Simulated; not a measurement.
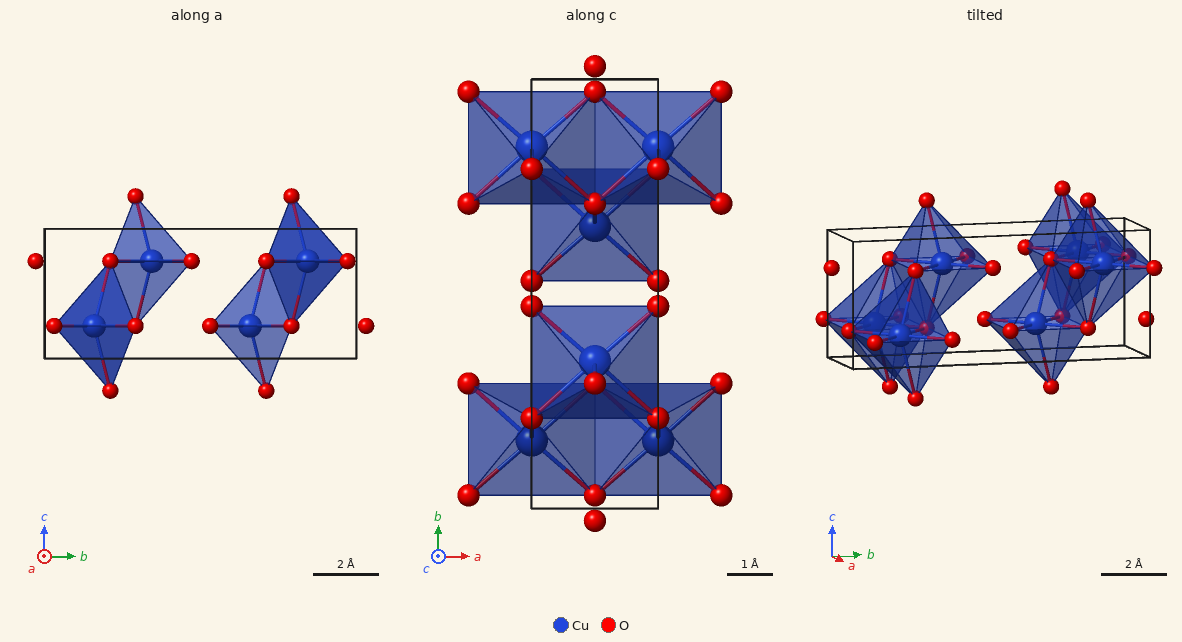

Polyhedral drawing of the structure, looking along the a axis, along the c axis and slightly off an axis. Atoms at the boundary of the conventional unit cell (the box) are drawn once for each face, edge or corner they touch. Some atoms of the next cells are drawn as well.

Describe the arrangement of the atoms.

- The structure is one of CuO2.
- Its lattice is base-centred orthorhombic, its space group Cmcm (No. 63).
- It has 12 atoms to the cell (4 Cu, 8 O).
- Each Cu atom is coordinated by six O at about 1.9 to 2.1 Å. O takes two kinds of site: 4c with two Cu in a bent arrangement at about 1.9 Å; 4c with four Cu at about 1.9 to 2.1 Å. Some metal-metal contacts may not be counted.
- The contacts within bonding distance build CuO2 layers parallel to (010).

Provenance: a structure listed in the Materials Project. Earlier steps of the study may have refined or changed the cell and positions. A calculation with the program used it as input.

Time and hardware: the PBEsol single point behind this (6 atoms in its input) took 43 s of wall time on one thread of Intel Xeon Platinum 8488C (Sapphire Rapids), with a peak memory of 1.1 GiB. The host was shared, so the time is rough. The program was a development build.
